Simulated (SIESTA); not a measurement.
## A series of single points on TaNi3

System: TaNi3 (4 atoms in the cell).
Method: Kohn-Sham DFT of a periodic cell, PBEsol, PseudoDojo 0.4 standard, converted to PSML, spin-polarised (SIESTA 5.4.2).

The 5 runs differ only in the geometry, by an even scaling of the cell at fixed fractional positions. The structure derives from an entry of the Crystallography Open Database.

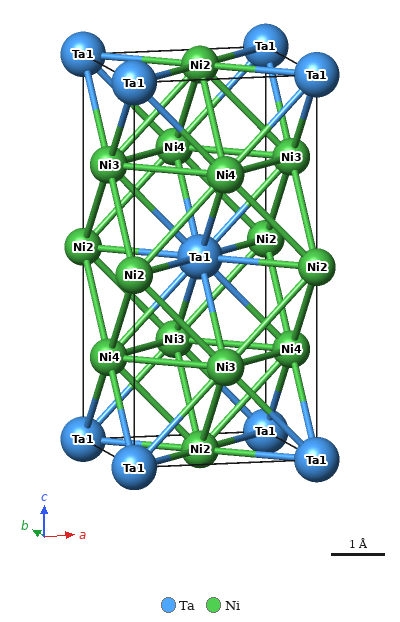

Figure 1. The structure of run 3 (ball-and-stick view of the cell 2 times as large as that of the calculation, set on its symmetry axes, seen slightly off an axis; atoms are numbered from 1 in the order of the input). An atom can appear more than once, as a periodic image.

**Input of run 3**
```
SystemName                      TaNi3
SystemLabel                     TaNi3
NumberOfSpecies                 2
NumberOfAtoms                   4
%block ChemicalSpeciesLabel
  1  73 Ta
  2  28 Ni
%endblock ChemicalSpeciesLabel

LatticeConstant                 1.0 Ang
%block LatticeVectors
    -1.8013284923     1.8013284923     3.7024824677
     1.8013284923    -1.8013284923     3.7024824677
     1.8013284923     1.8013284923    -3.7024824677
%endblock LatticeVectors
AtomicCoordinatesFormat         Fractional
%block AtomicCoordinatesAndAtomicSpecies
     0.0000000000     0.0000000000     0.0000000000  1  Ta
     0.5000000000     0.5000000000     0.0000000000  2  Ni
     0.2500000000     0.7500000000     0.5000000000  2  Ni
     0.7500000000     0.2500000000     0.5000000000  2  Ni
%endblock AtomicCoordinatesAndAtomicSpecies

%block kgrid.MonkhorstPack
   10   0   0  0.0
    0  10   0  0.0
    0   0  10  0.0
%endblock kgrid.MonkhorstPack
XC.Functional                   GGA
XC.Authors                      PBEsol
PAO.BasisSize                   DZP
PAO.EnergyShift                 0.003 Ry
Mesh.Cutoff                     800 Ry
Spin                            polarized
%block DM.InitSpin
    1   0.000
    2   1.000
    3   1.000
    4   1.000
%endblock DM.InitSpin
OccupationFunction              FD
ElectronicTemperature           0.05 eV
MaxSCFIterations                200
SCF.MustConverge                false
SCF.Mixer.Method                Pulay
SCF.Mixer.Weight                0.1
SCF.Mixer.History               10
SCF.DM.Tolerance                5.0e-05
SCF.H.Tolerance                 1.0e-03 eV
WriteForces                     true
Charge.Mulliken                 end
%block PAO.Basis
  Ta 5
  n=5 0 2
    3.138 0.000
  n=6 0 2
    7.687 0.000
  n=5 1 2
    3.782 0.000
  n=6 1 1
    7.687
  n=5 2 2
    7.138 0.000
  Ni 5
  n=3 0 2
    2.437 0.000
  n=4 0 2
    7.067 0.000
  n=3 1 2
    2.721 0.000
  n=4 1 1
    7.067
  n=3 2 2
    4.466 0.000
%endblock PAO.Basis
```

Command:
```bash
siesta TaNi3.fdf > TaNi3.out 2>&1
```

Run 4 differs from it as follows:
```diff
-    -1.8013284923     1.8013284923     3.7024824677
-     1.8013284923    -1.8013284923     3.7024824677
-     1.8013284923     1.8013284923    -3.7024824677
+    -1.8135000000     1.8135000000     3.7275000000
+     1.8135000000    -1.8135000000     3.7275000000
+     1.8135000000     1.8135000000    -3.7275000000
```

**Results, with one run withheld**

```csv
run,volume per atom (Å³),"free energy per atom, from the lowest run given (meV)",pressure (GPa)
1,11.523,9.35,9.02
2,11.769,0.65,3.05
3,12.014,0.00,−2.06
4,12.259,?,?
5,12.504,20.76,−11.32
```

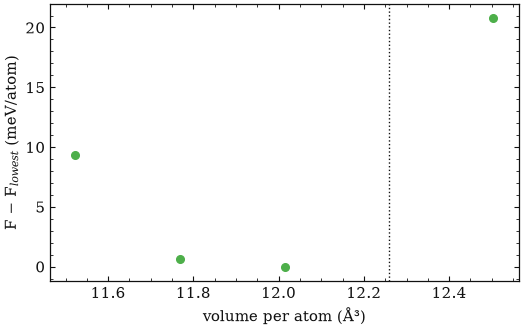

Figure 2. Free energy per atom of the runs given; the dotted line marks run 4.

Estimate the energy of run 4 from the others.

A quadratic polynomial in V^(−2/3) (the Birch–Murnaghan form), fitted to the 4 runs given, misses them by at most 0.09 meV per atom. With x = V^(−2/3) − 0.19139 Å⁻², it reads F = −0.58969 − 450.78 x + 5.636e+05 x² (meV per atom). At run 4 it gives 7.04 meV per atom, and the run itself gives 6.80. The slope of the fit gives a pressure −dF/dV of −6.84 GPa there, and the run prints −6.83 GPa. The fit has its minimum at 11.906 Å³ per atom, where V d²F/dV² gives 248 GPa. Cell shape and fractional positions are held, so this is the stiffness under even scaling; the relaxed bulk modulus wasn't computed.

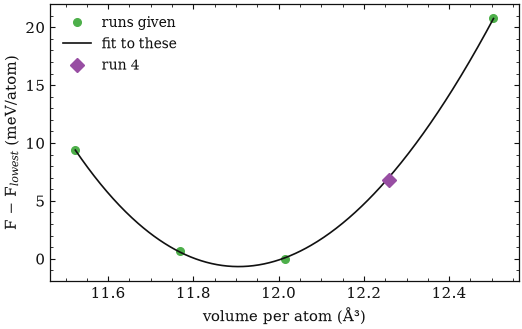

Figure 3. The fit and the withheld run.

**Some lines of the output (run 4)**
```
[...]
outcell: Cell volume (Ang**3)        :     49.0357
stepf: Fermi-Dirac step function
siesta: Etot    =    -15452.813373
siesta: FreeEng =    -15452.833338
        iscf     Eharris(eV)        E_KS(eV)     FreeEng(eV)     dDmax    Ef(eV) dHmax(eV)
siesta: E_KS(eV) =           -15456.9680
siesta: E_KS - E_eggbox =    -15456.9680
siesta: Etot    =    -15456.967954
siesta: FreeEng =    -15456.979450
siesta:         Fermi =      -4.872636
siesta: Cell volume =         49.035743 Ang**3
    Orbital volume contribution        =           3.487453 eV
```

Notes: Points of doubt noted for this run: mulliken charges of long orbitals. Spin–orbit coupling is left out, which matters for Ta. With a small basis of atomic orbitals these values can differ much from converged plane-wave results.

Time and hardware: 5 timed runs behind this (PBEsol single point; inputs of 4 atoms) needed 5.7 to 6.6 min of wall time each (median 6.2 min), on one thread of Arm Neoverse V2. The hosts were shared with other jobs.
